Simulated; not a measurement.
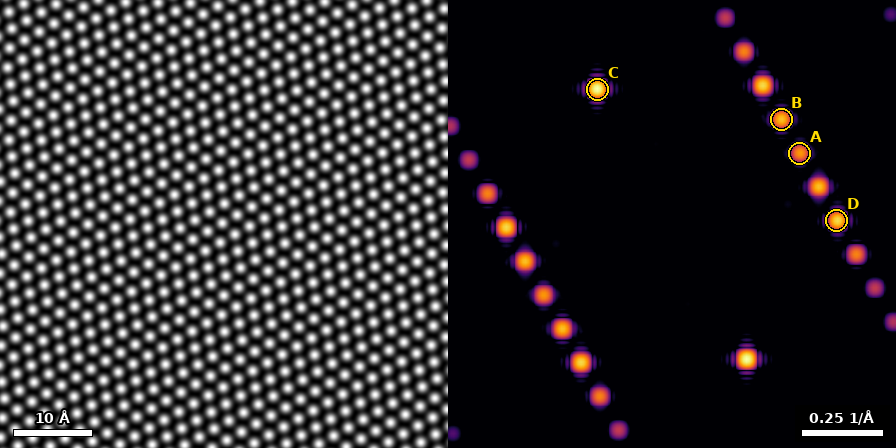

HAADF-like image of a crystal. Simulation: incoherent imaging, intensity Z^1.7 per atom, probe width 1.30 Å, thin sample. The probe carries 25 % of its weight in a tail 2.5 times as wide.

The right panel is the modulus of the image's Fourier transform on a logarithmic scale.

> Which lattice spacings do the marked spots stand for, and what angle do A and B enclose?

A: 2.2 Å, B: 2.1 Å, C: 2.1 Å, D: 1.9 Å; A and B enclose about 15°.

The crystal is Cu (P6_3/mmc, No. 194) along [100]; the spots are (0 -1 0), (0 -1 -1), (0 0 -4) and (0 -1 2). Atomic positions: the geometry relaxed with DFT r2SCAN, scalar-relativistic, plane waves, PAW.

Cost: the r2SCAN cell relaxation behind this (4 atoms in its input) took 4.9 min of wall time on one thread (processor not recorded). The program was a development build.
